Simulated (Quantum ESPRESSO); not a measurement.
## Be₂C: 7 runs along one coordinate

System: Be₂C (Fm-3m, 3 atoms in the cell).
Method: Kohn-Sham DFT of a periodic cell, LDA, GBRV 1.5 LDA, no spin polarisation (Quantum ESPRESSO 7.5).

The 7 runs differ only in the geometry, by an even scaling of the cell at fixed fractional positions. The structure derives from an entry of the Crystallography Open Database.

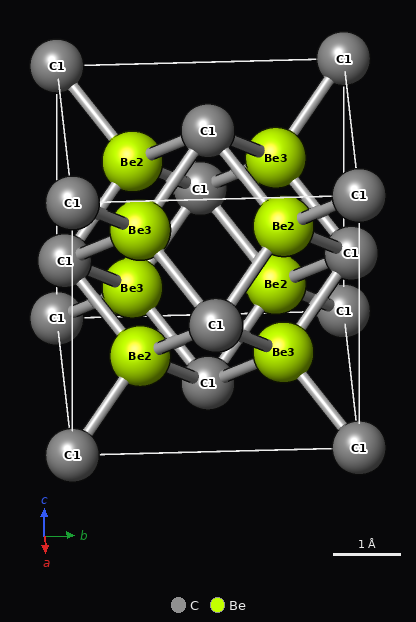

Figure 1. The structure of run 4 (ball-and-stick view of the cell 4 times as large as that of the calculation, set on its symmetry axes, seen at an oblique angle; atoms are numbered from 1 in the order of the input).

**Input of run 4**
```
&CONTROL
  calculation = 'scf'
  prefix = 'pwscf'
  outdir = './tmp'
  pseudo_dir = './pseudo'
  tstress = .true.
  disk_io = 'nowf'
/
&SYSTEM
  ibrav = 0
  nat = 3
  ntyp = 2
  ecutwfc = 45
  ecutrho = 360
  nbnd = 12
  occupations = 'smearing'
  smearing = 'fd'
  degauss = 0.00367493
/
&ELECTRONS
  conv_thr = 6d-10
  electron_maxstep = 120
  mixing_beta = 0.5
/
ATOMIC_SPECIES
C     12.0110 c_lda_v1.2.uspp.F.UPF
Be     9.0122 be_lda_v1.4.uspp.F.UPF
CELL_PARAMETERS angstrom
   0.0000000000    2.1650000000    2.1650000000
   2.1650000000    0.0000000000    2.1650000000
   2.1650000000    2.1650000000    0.0000000000
ATOMIC_POSITIONS crystal
C      0.0000000000    0.0000000000    0.0000000000
Be     0.7500000000    0.7500000000    0.7500000000
Be     0.2500000000    0.2500000000    0.2500000000
K_POINTS automatic
11 11 11 0 0 0
```

Command:
```bash
OMP_NUM_THREADS=1 mpirun -n 2 pw.x -nk 2 -in pw.in > pw.out
```

Run 5 differs from it as follows:
```diff
-   0.0000000000    2.1650000000    2.1650000000
-   2.1650000000    0.0000000000    2.1650000000
-   2.1650000000    2.1650000000    0.0000000000
+   0.0000000000    2.1793381662    2.1793381662
+   2.1793381662    0.0000000000    2.1793381662
+   2.1793381662    2.1793381662    0.0000000000
```

**Results, with one run withheld**

```csv
run,volume per atom (Å³),"free energy per atom, from the lowest run given (meV)",pressure (GPa),gap on the mesh (eV)
1,6.359,1.85,4.34,1.31
2,6.495,0.00,−0.36,1.30
3,6.630,1.96,−4.64,1.29
4,6.765,7.37,−8.54,1.28
5,6.901,?,?,?
6,7.036,27.35,−15.33,1.25
7,7.171,41.42,−18.29,1.24
```

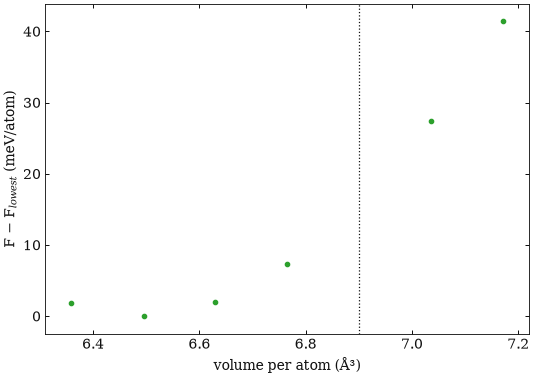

Figure 2. Free energy per atom of the runs given; the dotted line marks run 5.

Fit the runs given and predict run 5.

A cubic polynomial in V^(−2/3) (the Birch–Murnaghan form), fitted to the 6 runs given, misses them by at most 0.02 meV per atom. With x = V^(−2/3) − 0.28046 Å⁻², it reads F = 5.7679 − 1665.9 x + 1.2147e+05 x² − 1.4108e+05 x³ (meV per atom). At run 5 it gives 15.95 meV per atom, and the run itself gives 15.92. The slope of the fit gives a pressure −dF/dV of −11.90 GPa there, and the run prints −12.09 GPa. The two needn't agree exactly: the fit is approximate, and the printed stress carries an error of its own. The fit has its minimum at 6.490 Å³ per atom, where V d²F/dV² gives 215 GPa: the bulk modulus at this level, since symmetry fixes the shape and the positions. The gap on the mesh goes, without turning, from 1.31 eV in run 1 to 1.24 eV in run 7; run 5 has 1.27 eV. These are gaps of this functional on this mesh, which can miss the band edges; they aren't the measured gap.

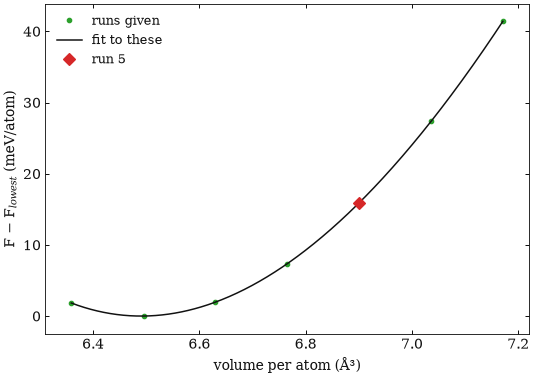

Figure 3. The fit and the withheld run.

**Some lines of the output (run 5)**
```
[...]
     unit-cell volume          =     139.7013 (a.u.)^3
     number of k points=    56  Fermi-Dirac smearing, width (Ry)=  0.0037
     total energy              =     -67.51535233 Ry
     total energy              =     -67.57737933 Ry
     total energy              =     -67.57956322 Ry
     total energy              =     -67.57962307 Ry
     total energy              =     -67.57963322 Ry
     total energy              =     -67.57963345 Ry
     total energy              =     -67.57963347 Ry
     the Fermi energy is    10.2091 ev
!    total energy              =     -67.57963347 Ry
     The total energy is F=E-TS. E is the sum of the following terms:
     Computing stress (Cartesian axis) and pressure
          total   stress  (Ry/bohr**3)                   (kbar)     P=     -120.95
```

Run times: 7 timed runs behind this (LDA single point; inputs of 3 atoms) needed 3.7 to 4 s of wall time each (median 3.9 s), on 2 MPI ranks of Arm Neoverse V1. The hosts were shared, so the times are rough.
